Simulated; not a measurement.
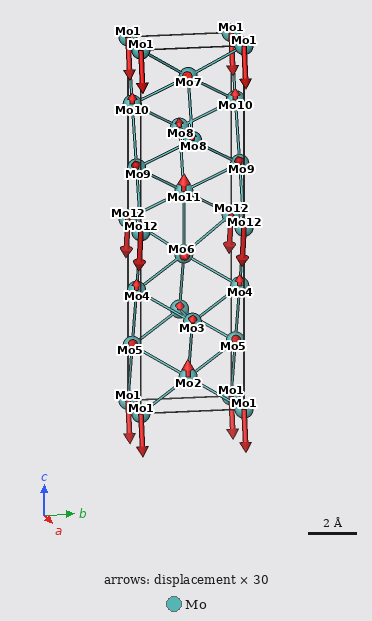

This is a relaxation of an interface cell of composition Mo. The starting structure is drawn; red arrows show the displacements (the part carried along by the change of the cell is left out), magnified 30 times.

The picture is a ball-and-stick view of the cell of the calculation, seen slightly off an axis.

Case: symmetric tilt boundary Sigma 3 (2 1 1), mirror on a plane, shift [0, 0].

Method: DFT PBE, scalar-relativistic, plane waves, PAW.

The input:
```yaml
crystal:
  lattice:
    - [2.7370225068, 0.0, 0.0]
    - [0.0, 4.4695390374, 0.0]
    - [0.0, 0.0, 15.7829373983]
  atoms:
    - { symbol: Mo, position: [0.0, 0.0, 0.0] }
    - { symbol: Mo, position: [0.6666666667, 0.5, 0.0817493443] }
    - { symbol: Mo, position: [0.0, 0.5, 0.2452480329] }
    - { symbol: Mo, position: [0.6666666667, 0.0, 0.3269973771] }
    - { symbol: Mo, position: [0.3333333333, 0.0, 0.1634986886] }
    - { symbol: Mo, position: [0.3333333333, 0.5, 0.4087467214] }
    - { symbol: Mo, position: [0.6666666667, 0.5, 0.9087467214] }
    - { symbol: Mo, position: [0.0, 0.5, 0.7452480329] }
    - { symbol: Mo, position: [0.6666666667, 0.0, 0.6634986886] }
    - { symbol: Mo, position: [0.3333333333, 0.0, 0.8269973771] }
    - { symbol: Mo, position: [0.3333333333, 0.5, 0.5817493443] }
    - { symbol: Mo, position: [1.0, 0.0, 0.5] }
basis:
  ecutwfc: 420
kpoints:
  mp_grid: { grid: [12, 8, 3] }
hamiltonian:
  xc: pbe
scf:
  occupations: { method: gaussian, width: 0.1 }
output:
  forces: true
  stress: true
  eigenvalues: true
  populations: true
  write_density: true
  write_potential: true
  elf: true
  volumetric_format: npy
relax:
  adjacent_minimum: "off"
  f_tol: 0.02
  max_steps: 60
  cell: { fix: [a, b, alpha, beta, gamma], stress_tol: 0.1 }
```

Command:
```bash
dft run input.yaml --threads 4 --pin off --max-ram 11264MiB --backend cpu --events-out ev --progress --plain --runs-dir out
```

> What did the optimiser do to the structure, and how much energy did it gain?

The energy falls by 77.7 meV per cell of the calculation in 2 accepted moves (4 points after the start). Largest force component: 0.69 eV/Å at the start, 0.012 eV/Å at the end. The pressure goes from −3.19 to −1.50 GPa. The line search rejected the trial step at point 1 of the run, counted from 0. At 1 point the geometry stayed and the basis and grid were re-selected for the new cell (energy shift of 0.4 meV per cell of the calculation at most each time). The largest moves relative to the cell, 0.063 Å, are those of Mo1 and Mo12. Mo12 goes along [−1 0 −1]. Cell: a unchanged at 2.737 Å, b unchanged at 4.470 Å, c 15.783 → 15.662 Å (−0.8 %). Volume −0.8 %. Among the contacts that change: Mo1–Mo10 2.879 → 2.780 Å, Mo11–Mo12 2.737 → 2.780 Å, Mo2–Mo3 2.737 → 2.708 Å, Mo1–Mo7 2.811 → 2.787 Å. The run took 3.7 min on 4 threads of Arm Neoverse V2, with other jobs on the host, peak memory 1.4 GiB.
